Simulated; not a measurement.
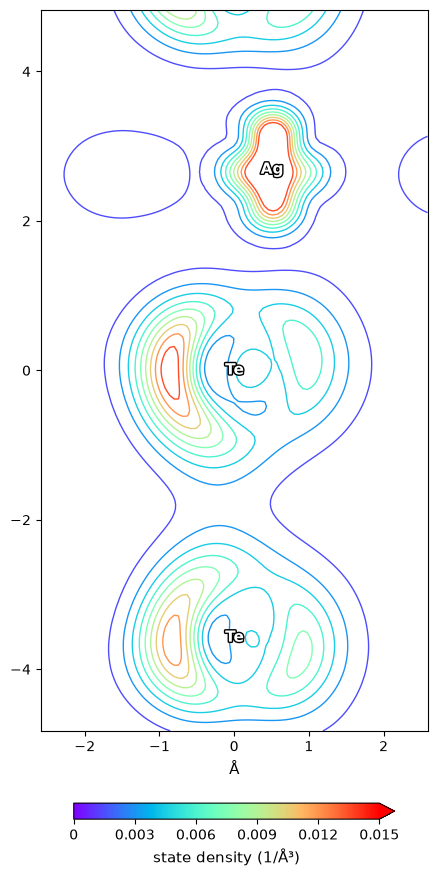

Figure. AgTe4Au. Density of the Kohn–Sham states from 0.0 to +1.2 eV about the Fermi level (the empty states just over the Fermi level), scaled to one electron a cell: a map on the (101̄) plane of the conventional cell.

Space group P2/c; the calculation finds a residual pressure of about 3 GPa at this fixed cell. Spin-orbit coupling, left out here, splits and shifts the levels of such heavy elements, by tenths of an eV up to several eV.

These are results of DFT PBE, scalar-relativistic, plane waves, PAW, not measurements.

In a PAW calculation such maps are meaningful between the atoms, not at the nuclei.

What is the character of these states?

Answer. Projected on a minimal set of atomic orbitals (Löwdin), they are Te 5p (85 %) and Au 5d (10 %).
In space (atomic cells sized by Bader volumes) the density divides as Te about 80 %, Au about 15 % and Ag about 10 %.

Run time: 90 s on 4 threads of Arm Neoverse N1 (shared host), peak memory 1.9 GiB.
